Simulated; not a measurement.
# BN: what the fields show

```cif
data_structure
_symmetry_space_group_name_H-M 'P 1'
_symmetry_Int_Tables_number 1
_cell_length_a 2.5440
_cell_length_b 4.2077
_cell_length_c 2.5440
_cell_angle_alpha 90.000
_cell_angle_beta 120.000
_cell_angle_gamma 90.000
_cell_volume 23.58
loop_
_atom_site_label
_atom_site_type_symbol
_atom_site_fract_x
_atom_site_fract_y
_atom_site_fract_z
_atom_site_occupancy
B1 B 0.66114 0.00020 0.32780 1
B2 B 0.33886 0.50020 0.67220 1
N1 N 0.67256 0.37480 0.33923 1
N2 N 0.32744 0.87480 0.66077 1
```

Space group P2₁; a cell that goes back to a database of computed crystals (as listed there, or changed since), not necessarily the ambient phase.

The calculation used DFT r2SCAN, scalar-relativistic, plane waves, PAW.

Core electrons are frozen (PAW), and the valence fields are smoothed inside the atomic spheres.

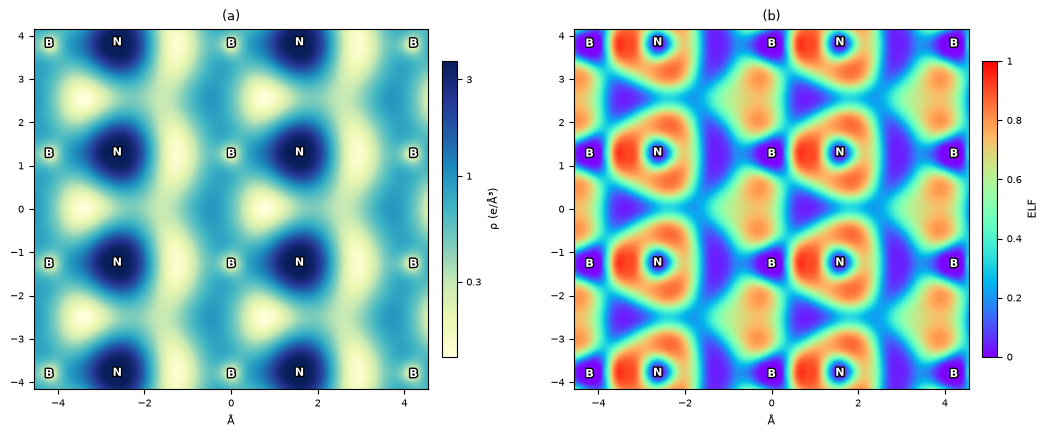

Figure 1. (a) valence pseudo-density; (b) electron localisation function on the (101̄) plane of the conventional cell.

What do the fields say about this system?

Answer. Atoms in the plane: B and N. Atoms just off the plane (B, 0.7 Å away and N, 0.7 Å away) can leave unmarked features too. B–N (1.58 Å): ρ at the midpoint is about 1.4 e/Å³; the ELF peaks at about 0.95 between the atoms; a polar covalent bond. Between the atoms the lowest density in this plane is 0.13 e/Å³.

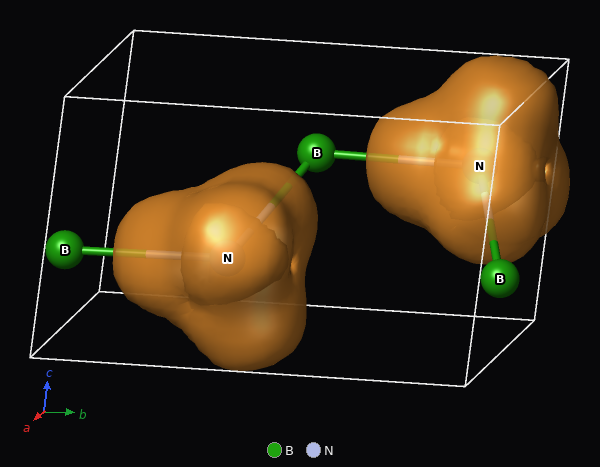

Figure 2. Isosurface of the ELF at 0.7 (orange), seen slightly off an axis. Core shells and regions of very low density are left out. Sticks mark near contacts.

What do the ELF domains correspond to?

Answer. The ELF exceeds this value in two regions on N in which the atom's valence shell and bonds are merged, counted in one cell of 4 atoms. Regions shared between cells count once.


B–N (1.56 Å): the ELF peaks at about 0.95 between the atoms, as expected for a polar covalent bond.

Does the calculation give a band gap?

Answer. It is gapped, with a Kohn–Sham gap of 5.7 eV at the computed k-points, an upper bound to the gap of this method.

Run time: the r2SCAN single point behind this (4 atoms in its input) needed 7.2 s (wall time) on 2 threads of Intel Xeon 6975P-C (Granite Rapids), with a peak memory of 0.51 GiB. Launch command: `dft run input.yaml --threads 2 --pin off --max-ram 5120MiB --backend cpu --events-out ev --progress --plain --runs-dir out`. The host was shared, and the program was a development build.
